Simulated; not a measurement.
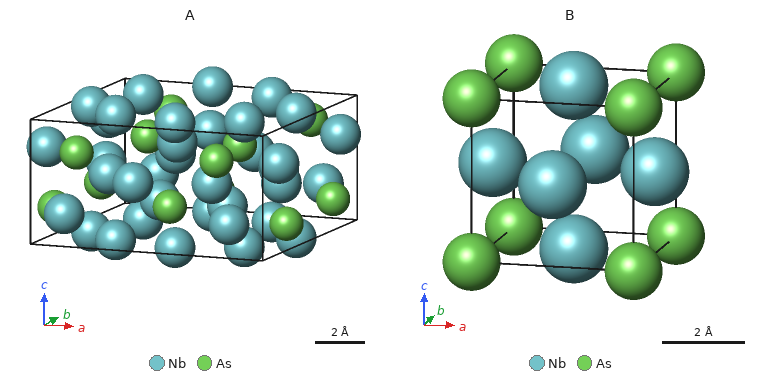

Two structures of Nb3As, each relaxed to rest (conventional cells in solid outline, small ones repeated, not to one scale). Method: DFT PBE, scalar-relativistic, plane waves, PAW, without spin polarisation.

**Describe A and B.**

A: 32 atoms a cell on a primitive tetragonal lattice, P4_2/n. B: Cu₃Au (L1₂) type, Pm-3m.

**Which structure wins energetically, and by what margin?**

A is lower, by 201 meV/atom at this level of theory (energies at zero smearing). Volumes: A 17.5, B 17.1 Å³/atom.

One or both may be structure types tried for this composition rather than known phases.

Cost: of two timed runs behind this (PBE cell relaxation), the shorter needed 40 s of wall time and the longer 11 min, on 1 to 4 threads of Arm Neoverse V2 or Intel Xeon Platinum 8375C (Ice Lake). Shared hosts; development build.
